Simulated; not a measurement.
The structure in question:

```cif
data_structure
_symmetry_space_group_name_H-M 'P 1'
_symmetry_Int_Tables_number 1
_cell_length_a 3.0739
_cell_length_b 3.0739
_cell_length_c 48.6129
_cell_angle_alpha 90.000
_cell_angle_beta 90.000
_cell_angle_gamma 120.000
_cell_volume 397.80
loop_
_atom_site_label
_atom_site_type_symbol
_atom_site_fract_x
_atom_site_fract_y
_atom_site_fract_z
_atom_site_occupancy
Ti1 Ti 0.66667 0.33333 0.83333 1
Ti2 Ti 0.00000 0.00000 0.78462 1
Ti3 Ti 0.00000 0.00000 0.69021 1
Ti4 Ti 0.33333 0.66667 0.97646 1
Ti5 Ti 0.33333 0.66667 0.88204 1
Al1 Al 0.66667 0.33333 0.92945 1
Al2 Al 0.66667 0.33333 0.73722 1
C1 C 0.00000 0.00000 0.85996 1
C2 C 0.33333 0.66667 0.80670 1
C3 C 0.00000 0.00000 0.00000 1
Ti6 Ti 0.33333 0.66667 0.16667 1
Ti7 Ti 0.66667 0.33333 0.11796 1
Ti8 Ti 0.66667 0.33333 0.02354 1
Ti9 Ti 0.00000 0.00000 0.30979 1
Ti10 Ti 0.00000 0.00000 0.21538 1
Al3 Al 0.33333 0.66667 0.26278 1
Al4 Al 0.33333 0.66667 0.07055 1
C4 C 0.66667 0.33333 0.19330 1
C5 C 0.00000 0.00000 0.14004 1
C6 C 0.66667 0.33333 0.33333 1
Ti11 Ti 0.00000 0.00000 0.50000 1
Ti12 Ti 0.33333 0.66667 0.45129 1
Ti13 Ti 0.33333 0.66667 0.35687 1
Ti14 Ti 0.66667 0.33333 0.64313 1
Ti15 Ti 0.66667 0.33333 0.54871 1
Al5 Al 0.00000 0.00000 0.59611 1
Al6 Al 0.00000 0.00000 0.40389 1
C7 C 0.33333 0.66667 0.52663 1
C8 C 0.66667 0.33333 0.47337 1
C9 C 0.33333 0.66667 0.66667 1
```

### Give a crystallographic description of this input.

The formula is Ti$_{5}$Al$_{2}$C$_{3}$. It belongs to space group R-3m (No. 166) and has a rhombohedral (trigonal R) lattice. The cell comprises 3 formula units: 15 Ti, 6 Al, 9 C.

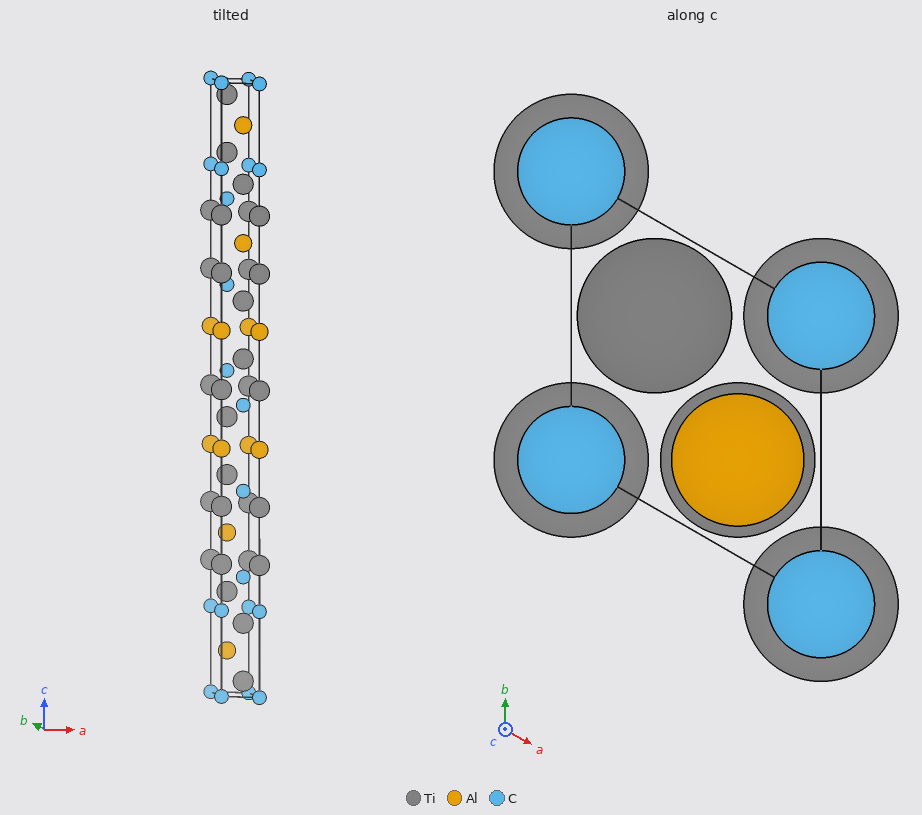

Drawn in the spheres-only manner and seen slightly off an axis and along the c axis. The parallelepiped is the conventional unit cell. Colours: titanium grey, aluminium orange, carbon blue.

The cell started as a structure listed in the Materials Project. Earlier steps of the study may have refined or changed the cell and positions. The program was used for an electronic-structure calculation on it.

Cost: the PBE single point behind this (10 atoms in its input) took 11 s on 2 threads of AMD EPYC 9R45 (Zen 5), with a peak memory of 1.1 GiB. Launch command: `dft run input.yaml --threads 2 --pin off --max-ram 5120MiB --backend cpu --events-out ev --progress --plain --runs-dir out`. The host was shared, so the time is rough. The program was a development build.
